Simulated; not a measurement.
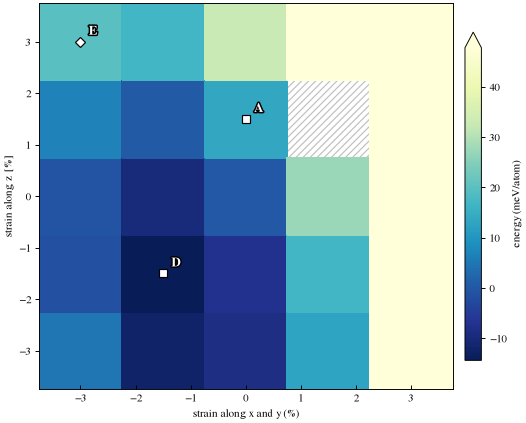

ZrZnN₂ (P3m1, No. 156; 4 atoms in the cell). The cell is strained homogeneously, by one strain along x and y and another along z, with fractional coordinates fixed (x along [1 0 0], z along [0 0 1] of the conventional cell). First axis: strain along x and y. Second axis: strain along z. The grid has 5 × 5 points. At 1 point there is no value. Energies: meV/atom, counted from the unstrained cell. The reference cell is the one listed in the database, not relaxed at this level. These are results of DFT LDA, scalar-relativistic, plane waves, PAW, not measurements. Settings: cutoff 420 eV, k-mesh 9×9×6 in the order of the run's cell vectors, gaussian smearing 0.05 eV, no spin polarisation.

Drawn: one coloured cell a grid point, one colour for all values above the top of the scale, hatched blanks where no value was computed, lettered points.

Q: What kind of point is each of A, D: minimum, saddle, maximum or slope?

A: A: on a slope; D: minimum. (In these two coordinates alone; a stationary point may lie a little off the grid point.)

Q: Rank the lettered points by energy, lowest first.

A: D (−14 meV/atom), A (14 meV/atom), E (20 meV/atom).
